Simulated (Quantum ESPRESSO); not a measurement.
# Energy of MgZnO$_{2}$ along an even scaling of the cell

System: MgZnO$_{2}$ (R-3m, 4 atoms in the cell).
Method: Kohn-Sham DFT of a periodic cell, PBEsol, GBRV 1.5 PBEsol, no spin polarisation (Quantum ESPRESSO 7.5).

The 7 runs differ only in the geometry, by an even scaling of the cell at fixed fractional positions. The structure derives from a Materials Project entry.

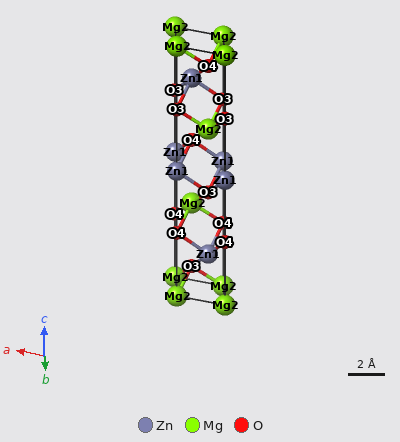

Figure 1. The structure of run 4 (ball-and-stick view of the cell 3 times as large as that of the calculation, set on its symmetry axes, seen at an oblique angle; atoms are numbered from 1 in the order of the input). An atom can appear more than once, as a periodic image.

**Input of run 4**
```
&CONTROL
  calculation = 'scf'
  prefix = 'pwscf'
  outdir = './tmp'
  pseudo_dir = './pseudo'
  tstress = .true.
  disk_io = 'nowf'
/
&SYSTEM
  ibrav = 0
  nat = 4
  ntyp = 3
  ecutwfc = 56
  ecutrho = 448
  nbnd = 30
  occupations = 'smearing'
  smearing = 'fd'
  degauss = 0.00367493
/
&ELECTRONS
  conv_thr = 8d-10
  electron_maxstep = 120
  mixing_beta = 0.5
/
ATOMIC_SPECIES
Zn    65.3800 zn_pbesol_v1.uspp.F.UPF
Mg    24.3050 mg_pbesol_v1.4.uspp.F.UPF
O     15.9990 o_pbesol_v1.2.uspp.F.UPF
CELL_PARAMETERS angstrom
   1.5218139929    0.8786197184    4.9464700837
  -1.5218139929    0.8786197184    4.9464700837
   0.0000000000   -1.7572394369    4.9464700837
ATOMIC_POSITIONS crystal
Zn     0.5000000000    0.5000000000    0.5000000000
Mg     0.0000000000    0.0000000000    0.0000000000
O      0.7470870000    0.7470870000    0.7470870000
O      0.2529130000    0.2529130000    0.2529130000
K_POINTS automatic
10 10 10 0 0 0
```

Command:
```bash
OMP_NUM_THREADS=1 mpirun -n 2 pw.x -nk 2 -in pw.in > pw.out
```

Run 3 differs from it as follows:
```diff
-   1.5218139929    0.8786197184    4.9464700837
-  -1.5218139929    0.8786197184    4.9464700837
-   0.0000000000   -1.7572394369    4.9464700837
+   1.5116001684    0.8727227641    4.9132712976
+  -1.5116001684    0.8727227641    4.9132712976
+   0.0000000000   -1.7454455283    4.9132712976
```

**Results, with one run withheld**

```csv
run,volume per atom (Å³),"free energy per atom, from the lowest run given (meV)",pressure (GPa),gap on the mesh (eV)
1,9.326,2.91,4.05,2.74
2,9.524,0.00,0.28,2.60
3,9.722,?,?,?
4,9.921,7.18,−6.21,2.33
5,10.119,16.37,−8.95,2.21
6,10.318,28.78,−11.44,2.09
7,10.516,44.07,−13.58,1.98
```

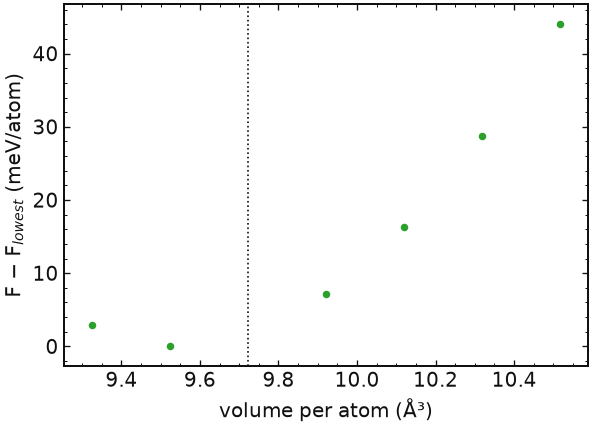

Figure 2. Free energy per atom of the runs given; the dotted line marks run 3.

What should run 3 give?

A cubic polynomial in V^(−2/3) (the Birch–Murnaghan form), fitted to the 6 runs given, misses them by at most 0.02 meV per atom. With x = V^(−2/3) − 0.21632 Å⁻², it reads F = 7.8843 − 2706.4 x + 2.3017e+05 x² + 1.861e+05 x³ (meV per atom). At run 3 it gives 1.57 meV per atom, and the run itself gives 1.58. The slope of the fit gives a pressure −dF/dV of −2.95 GPa there, and the run prints −3.18 GPa. The two needn't agree exactly: the fit is approximate, and the printed stress is taken on a finite basis. The fit has its minimum at 9.550 Å³ per atom, where V d²F/dV² gives 172 GPa. Cell shape and fractional positions are held, so this is the stiffness under even scaling; the relaxed bulk modulus wasn't computed. The gap on the mesh goes, without turning, from 2.74 eV in run 1 to 1.98 eV in run 7; run 3 has 2.46 eV. These are gaps of this functional on this mesh, which can miss the band edges; they aren't the measured gap.

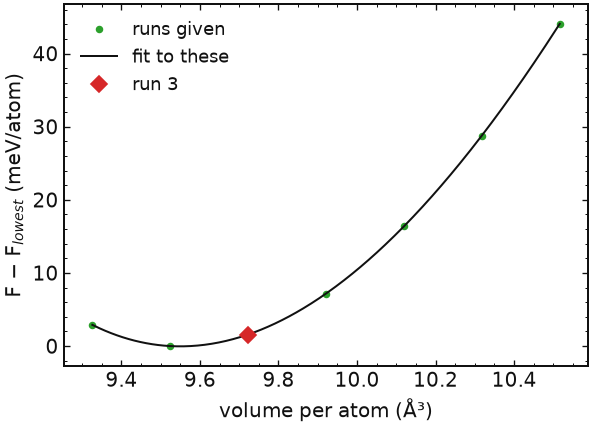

Figure 3. The fit and the withheld run.

**Some lines of the output (run 3)**
```
[...]
     total energy              =    -650.66587640 Ry
     total energy              =    -651.02929127 Ry
     total energy              =    -651.12807252 Ry
     total energy              =    -651.12864351 Ry
     total energy              =    -651.12886142 Ry
     total energy              =    -651.12888430 Ry
     total energy              =    -651.12888498 Ry
     total energy              =    -651.12888535 Ry
     total energy              =    -651.12888536 Ry
     the Fermi energy is    10.7576 ev
!    total energy              =    -651.12888536 Ry
     The total energy is F=E-TS. E is the sum of the following terms:
     Computing stress (Cartesian axis) and pressure
          total   stress  (Ry/bohr**3)                   (kbar)     P=      -31.81
```

Time and hardware: 7 timed runs behind this (PBEsol single point; inputs of 4 atoms) needed 2.1 to 2.6 min of wall time each (median 2.1 min), on 2 MPI ranks of Arm Neoverse V1. The hosts were shared with other jobs, which can slow a run.
